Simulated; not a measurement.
# Ta2O5: 8 runs along one coordinate

System: Ta2O5 (Pmm2, 7 atoms in the cell).
Method: DFT PBEsol, scalar-relativistic, plane waves, PAW, no spin polarisation.

The 8 runs differ only in the geometry, by a shift of atoms along one path in a fixed cell. The shift s is measured from run 5: O6 moves along the Cartesian direction (0.00, 0.00, 1.00), and Ta1, Ta2, O3, O4, O5 and O7 with it in fixed proportion. The structure derives from a Materials Project entry.

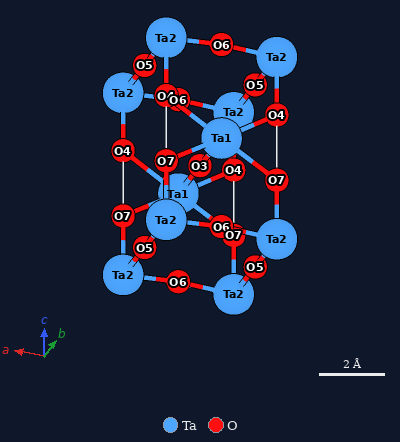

Figure 1. The structure of run 5 (ball-and-stick view of the cell of the calculation, seen at an oblique angle; atoms are numbered from 1 in the order of the input). An atom can appear more than once, as a periodic image.

## Input of run 5
```yaml
crystal:
  lattice:
    - [3.6699850903, 0.0, 0.0]
    - [0.0, 3.8590866944, 0.0]
    - [0.0, 0.0, 6.4334823743]
  atoms:
    - { symbol: Ta, position: [0.5, 0.0, 0.4991829536] }
    - { symbol: Ta, position: [0.0, 0.0, -0.0009052611] }
    - { symbol: O, position: [0.5, 0.5, 0.5012410078] }
    - { symbol: O, position: [0.0, 0.0, 0.6816411569] }
    - { symbol: O, position: [0.0, 0.5, -0.0016991248] }
    - { symbol: O, position: [0.5, 0.0, 0.0151550893] }
    - { symbol: O, position: [0.0, 0.0, 0.3231410817] }
basis:
  ecutwfc: 420
kpoints:
  mp_grid: { grid: [10, 10, 6] }
hamiltonian:
  xc: pbesol
scf:
  occupations: { method: gaussian, width: 0.03 }
output:
  forces: true
  stress: true
  eigenvalues: true
```

Command:
```bash
dft run input.yaml --threads 2 --pin off --max-ram 5120MiB --backend cpu --events-out ev --progress --plain --runs-dir out
```

Run 2 differs from it as follows:
```diff
-    - { symbol: Ta, position: [0.5, 0.0, 0.4991829536] }
-    - { symbol: Ta, position: [0.0, 0.0, -0.0009052611] }
-    - { symbol: O, position: [0.5, 0.5, 0.5012410078] }
-    - { symbol: O, position: [0.0, 0.0, 0.6816411569] }
-    - { symbol: O, position: [0.0, 0.5, -0.0016991248] }
-    - { symbol: O, position: [0.5, 0.0, 0.0151550893] }
-    - { symbol: O, position: [0.0, 0.0, 0.3231410817] }
+    - { symbol: Ta, position: [0.5, 0.0, 0.5010893953] }
+    - { symbol: Ta, position: [0.0, 0.0, 0.0012070148] }
+    - { symbol: O, position: [0.5, 0.5, 0.498345323] }
+    - { symbol: O, position: [0.0, 0.0, 0.6760618785] }
+    - { symbol: O, position: [0.0, 0.5, 0.0022654997] }
+    - { symbol: O, position: [0.5, 0.0, -0.0202067858] }
+    - { symbol: O, position: [0.0, 0.0, 0.3175618033] }
```

## Results, with one run withheld

| run | shift s of O6 (Å) | free energy per atom, from the lowest run given (meV) | pressure (GPa) | gap on the mesh (eV) | force along the path (eV/Å) |
| --- | --- | --- | --- | --- | --- |
| 1 | −0.3575 | 0.00 | −2.52 | 0.62 | −1.381 |
| 2 | −0.2275 | ? | ? | ? | ? |
| 3 | −0.0650 | 34.76 | −0.06 | 0.32 | 0.336 |
| 4 | −0.0325 | 32.47 | −0.22 | 0.34 | 0.643 |
| 5 | 0.0000 | 28.86 | −0.46 | 0.37 | 0.901 |
| 6 | 0.0650 | 18.72 | −1.16 | 0.45 | 1.244 |
| 7 | 0.0975 | 12.72 | −1.58 | 0.50 | 1.333 |
| 8 | 0.1300 | 6.41 | −2.04 | 0.56 | 1.376 |

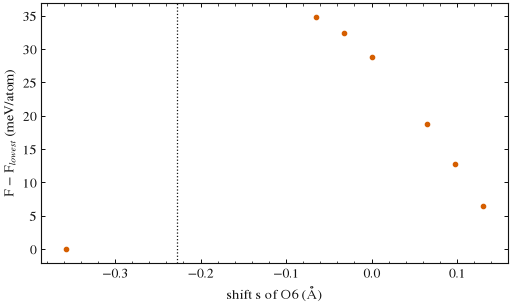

Figure 2. Free energy per atom of the runs given; the dotted line marks run 2.

Estimate the energy of run 2 from the others.

A cubic polynomial in the coordinate, fitted to the 7 runs given, misses them by at most 0.20 meV per atom. With x = s + 0.0232, it reads F = 31.358 − 105.74 x − 447.07 x² + 448.29 x³ (meV per atom). At run 2 it gives 30.48 meV per atom, and the run itself gives 24.19. The slope of the fit gives a force −dF/ds of −0.931 eV/Å along the path (summed over the atoms that move), and the printed forces give −1.102 eV/Å. The fit has no minimum inside this range. The fit misses that run by 6.29 meV per atom. The gap on the mesh lies between 0.32 eV (run 3) and 0.62 eV (run 1); run 2 has 0.41 eV. These are gaps of this functional on this mesh, which can miss the band edges; they aren't the measured gap.

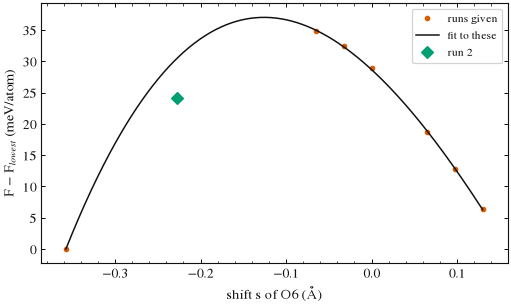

Figure 3. The fit and the withheld run.

## Output, shortened to warnings, some set-up lines, iterations and results (run 2)
```
Basis set: ecut = 420 eV, 1773 PW (Γ), exchange–correlation on 50×54×90 points (8 copies of the dense FFT grid, shifted against one another)
Symmetry: 4 space group operations
k-points: 144 of 600 (time reversal used)
Initial density: superposition of atomic densities (neutral atoms: chi_scale 0, normalization atom), corrected by the library's trained network
[...]
SCF iter   1: F=—  HF=-22422.427291 eV  |F-HF|=—  |Δ(HF+E_count)|=         —  Δρ=1.54e-2  dr2=1.66e-1  ethr=1.77e-3  ⟨swp⟩=6.0  Hψ=20935  notcnv=0  defer=1
SCF iter   2: F=—  HF=-22422.392228 eV  |F-HF|=—  |Δ(HF+E_count)|=   3.51e-2  Δρ=4.63e-3  dr2=2.28e-2  ethr=2.96e-4  ⟨swp⟩=2.0  Hψ=9114  notcnv=0  defer=282
SCF iter   3: F=—  HF=-22422.388917 eV  |F-HF|=—  |Δ(HF+E_count)|=   3.31e-3  Δρ=2.49e-3  dr2=6.17e-3  ethr=4.08e-5  ⟨swp⟩=2.0  Hψ=7393  notcnv=0  defer=138
SCF iter   4: F=—  HF=-22422.388210 eV  |F-HF|=—  |Δ(HF+E_count)|=   7.07e-4  Δρ=1.05e-3  dr2=1.01e-3  ethr=1.10e-5  ⟨swp⟩=2.1  Hψ=7200  notcnv=0  defer=138
SCF iter   5: F=—  HF=-22422.388096 eV  |F-HF|=—  |Δ(HF+E_count)|=   1.14e-4  Δρ=3.28e-4  dr2=1.24e-4  ethr=1.80e-6  ⟨swp⟩=2.0  Hψ=7428  notcnv=0  defer=138
SCF iter   6: F=—  HF=-22422.388115 eV  |F-HF|=—  |Δ(HF+E_count)|=   1.86e-5  Δρ=1.07e-4  dr2=1.35e-5  ethr=2.21e-7  ⟨swp⟩=2.0  Hψ=7195  notcnv=0  defer=138
SCF iter   7: F=—  HF=-22422.388047 eV  |F-HF|=—  |Δ(HF+E_count)|=   6.79e-5  Δρ=9.90e-5  dr2=7.76e-6  ethr=2.42e-8  ⟨swp⟩=2.0  Hψ=8096  notcnv=0  defer=138
SCF iter   8: F=—  HF=-22422.388046 eV  |F-HF|=—  |Δ(HF+E_count)|=   3.47e-7  Δρ=1.73e-5  dr2=2.37e-7  ethr=1.39e-8  ⟨swp⟩=2.0  Hψ=7370  notcnv=0  defer=138
SCF iter   9: F=-22422.388047 eV  HF=-22422.388047 eV  |F-HF|=7.83e-9  |Δ(HF+E_count)|=   2.86e-7  Δρ=6.05e-6  dr2=3.52e-8  ethr=1.79e-10  ⟨swp⟩=8.0  Hψ=18351  notcnv=0
SCF 1 converged in 9 iterations: F = -22422.388047 eV  dr2 = 3.52e-8
SCF converged after 9 iterations
Free energy (F): -22422.388047 eV
Harris-Foulkes:  -22422.388047 eV  (|F-HF|=7.83e-9)
Internal energy: -22422.388047 eV  (E = F + TS)
E sigma→0 (E₀):  -22422.388047 eV
Fermi energy:    8.886735 eV
--- Per-component energies (eV) ---
  E_band       = -497.738757
  E_kinetic    = 1596.066775
  E_local      = -3781.886873  (includes V_loc(G=0)·N_el)
  E_nonlocal   = 274.896707
  E_hartree    = 1345.293849
  E_xc         = -793.292378
  E_vxc        = -868.397939  (∫ρ·V_xc dr)
  E_paw        = -17307.088762  (= ΣΔE_a)
  E_vpaw       = -409.022039  (= ΣTr[D̂ρ^β])
  E_aug_tail   = 0.012777  (compensation charges beyond the density's cutoff)
  E_ewald      = -3756.993875
  E_core_change = 0.603732  (= ΣΔE_core)
  E_smearing   = -0.000000  (= −TS)
  E_closure    = -0.000000  (closes the sum)
  Σ components = -22422.388047   (vs F -22422.388047, Δ=0.00e0)
--- Forces (eV/Å), atoms counted from 1 ---
  atom   1  Ta     0.00000000     0.00000000     0.72004222
  atom   2  Ta     0.00000000     0.00000000     0.56544578
  atom   3  O      0.00000000     0.00000000    -0.09713540
  atom   4  O      0.00000000     0.00000000    -0.20263124
  atom   5  O      0.00000000     0.00000000     0.12122632
  atom   6  O      0.00000000     0.00000000    -0.95114697
  atom   7  O      0.00000000     0.00000000    -0.15579632
  max |Σ_I F_I| component: 4.39e-6 eV/Å
--- Stress (GPa, compression-positive) ---
       -2.444324       0.000000       0.000000
        0.000000      -0.151588       0.000000
        0.000000       0.000000       0.246199
  P = ⅓ Tr σ = -0.7832 GPa (-7.832 kbar)
```

Notes: Spin–orbit coupling is left out, which matters for Ta.

Timing: 8 timed runs behind this (PBEsol single point; inputs of 7 atoms) took 25 to 34 s of wall time each (median 29 s), on 2 threads of Intel Xeon Platinum 8259CL (Skylake/Cascade Lake). The hosts were shared, and the program was a development build.
